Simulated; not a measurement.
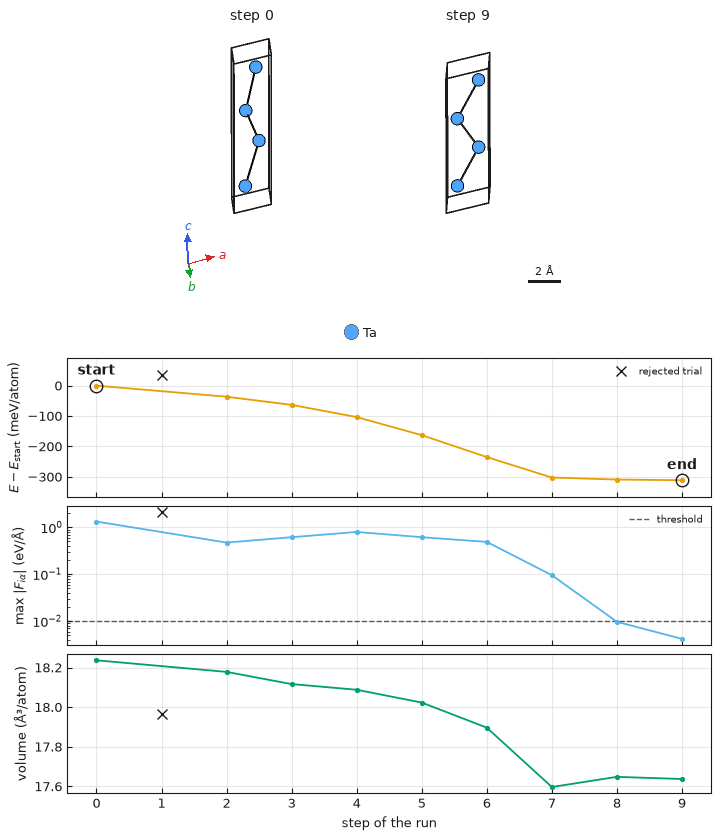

First and last geometry of a relaxation of solid Ta (set up in P1), with the history of the run. A ball-and-stick model of the cell of the calculation, seen from a free direction.

Case: all atoms moved at random, sigma 0.1 Å for each component, cell strained at random, sigma 0.01; relaxed back.

Theory: DFT PBEsol, scalar-relativistic, plane waves, PAW. Settings: plane-wave cutoff 420 eV; k-point mesh 12 × 12 × 4; occupations gaussian; smearing width 0.15 eV; no spin polarisation; cell and atoms relaxed; force threshold 0.01 eV/Å; at most 80 steps.

What do the curves and the structures tell?

Answer. The run was cut off at its time limit before the program reported convergence, but its last step already meets the force threshold: the largest component is 0.0042 eV/Å against 0.01 eV/Å. The pressure is within 0.05 GPa of its target. A Ta atom moves most relative to the cell: 0.44 Å roughly along [2 3 0]. The volume changes by −3.3 %, with a 2.883 → 3.278 Å (+13.7 %), b unchanged at 2.836 Å, c 10.315 → 9.300 Å (−9.8 %), α 90.4° → 90.0°, β 89.6° → 90.0°, γ 120.1° → 125.3°. Some distances before and after: Ta–Ta 4.236 → 3.281 Å, Ta–Ta 4.102 → 3.280 Å, Ta–Ta 4.080 → 3.279 Å, Ta–Ta 2.883 → 3.278 Å. New near contacts form: Ta–Ta (4.08 → 3.28 Å). Within 0.06 Å the space group is P1 at the start and Im-3m at the end; at a tighter tolerance it can be lower. The energy falls by 311 meV per atom in 8 accepted moves (9 points after the start). The largest force component goes from 1.3 to 0.0042 eV/Å. The pressure goes from −0.67 to −0.05 GPa. The line search rejected the trial step at point 1 of the run, counted from 0. Cost: 12 min on 1 thread of Arm Neoverse V2 (shared host), peak memory 0.73 GiB.
